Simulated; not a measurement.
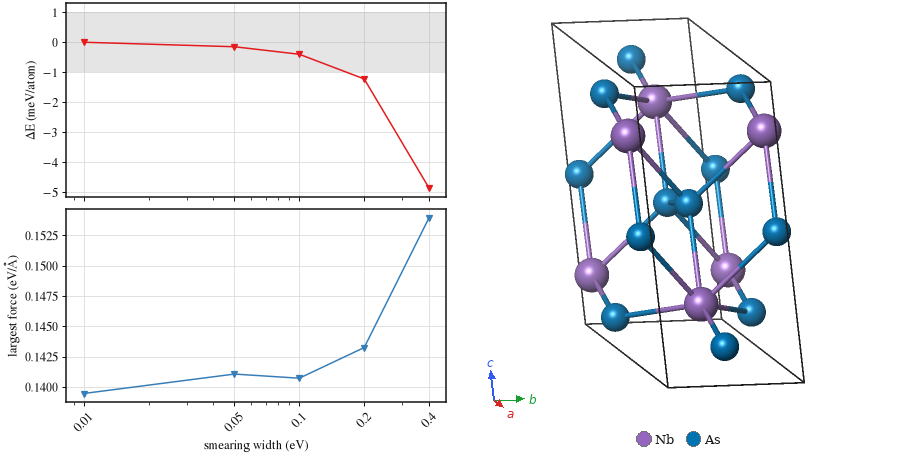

Beside the plot: the structure in its conventional cell.

Convergence test: the smearing width is varied and all else is held.
The run: NbAs₂ (C2/m, 6 atoms in the cell), by DFT PBE, scalar-relativistic, plane waves, PAW; cutoff 420 eV, 6×6×3 k-mesh, Gaussian smearing.
ΔE is the free energy less its value at the smallest setting, 0.01 eV.
Dashed lines or grey bands mark the tolerance: 1 meV/atom.
The atoms sit off their equilibrium sites.

Q: From which setting is the free energy converged to 1 meV/atom?

A: The free energy is within 1 meV/atom of the smallest setting's value from 0.1 eV down. It is off by −4.9 meV/atom at 0.4 eV and −1.2 meV/atom at 0.2 eV. The free energy falls with the width because it holds the −TS term of the fractional occupations.

Q: How does the largest force behave (tolerance 0.005 eV/Å)?

A: The largest force is within 0.005 eV/Å of the smallest setting's value from 0.2 eV down. It is 0.154 eV/Å at 0.4 eV and 0.139 eV/Å at 0.01 eV.

Run times: 5 timed runs behind this (PBE single point; inputs of 6 atoms) took 10 to 15 s of wall time each (median 12 s), on one thread of Intel Xeon at 2.7 GHz. The hosts were shared, so the times are rough. The program was a development build.
